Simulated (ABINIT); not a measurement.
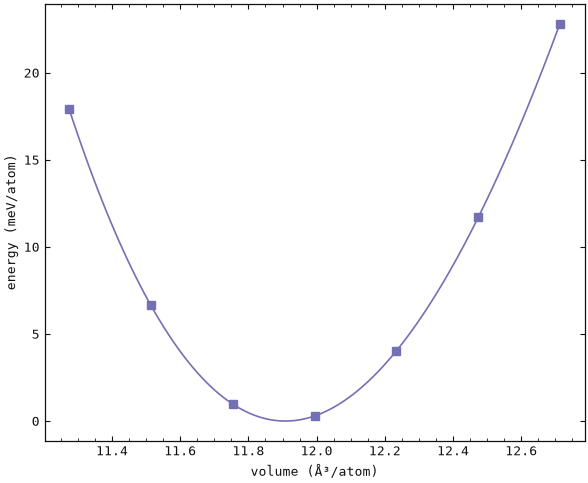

The figure shows the energy against volume.

How it was computed, with ABINIT 10.8.3: plane-wave DFT, no spin polarisation; energies at scaled volumes of the given cell, shape and fractions fixed, counted from the fit's minimum, third-order Birch-Murnaghan fit. Level: PBEsol.

Question: For which of these solids was it computed?
A. NbW, Cmmm (No. 65)
B. Cu, Cmcm (No. 63)
C. PdRh, R-3m (No. 166)

Answer: B, Cu: energy from 0.28 meV/atom to 22.82 meV/atom, V0 11.91 Å³/atom, B0 153 GPa. The others give: NbW, energy from 0.74 meV/atom to 89.53 meV/atom, V0 16.45 Å³/atom, B0 250 GPa; PdRh, energy from 1 meV/atom to 122 meV/atom, V0 14.02 Å³/atom, B0 247 GPa.

For Cu, limits of the calculation: pressures at fixed basis lie under the slope of the energies; the atomic fractions, and in a volume scan the shape, are frozen while scaling, which makes layered, chain and framework solids too stiff.

For NbW, limits of the calculation: pressures at fixed basis lie under the slope of the energies; the atomic fractions, and in a volume scan the shape, are frozen while scaling, which makes layered, chain and framework solids too stiff.

For PdRh, limits of the calculation: pressures at fixed basis lie under the slope of the energies; the atomic fractions, and in a volume scan the shape, are frozen while scaling, which makes layered, chain and framework solids too stiff.

Run times: 3 timed runs behind this (PBEsol equation of state; inputs of 2 atoms) needed 21 to 43 min of wall time each, on one thread of Arm Neoverse V1 or Arm Neoverse V2. Launch command: `abinit run.abi > log 2>&1`. The hosts were shared with other jobs.
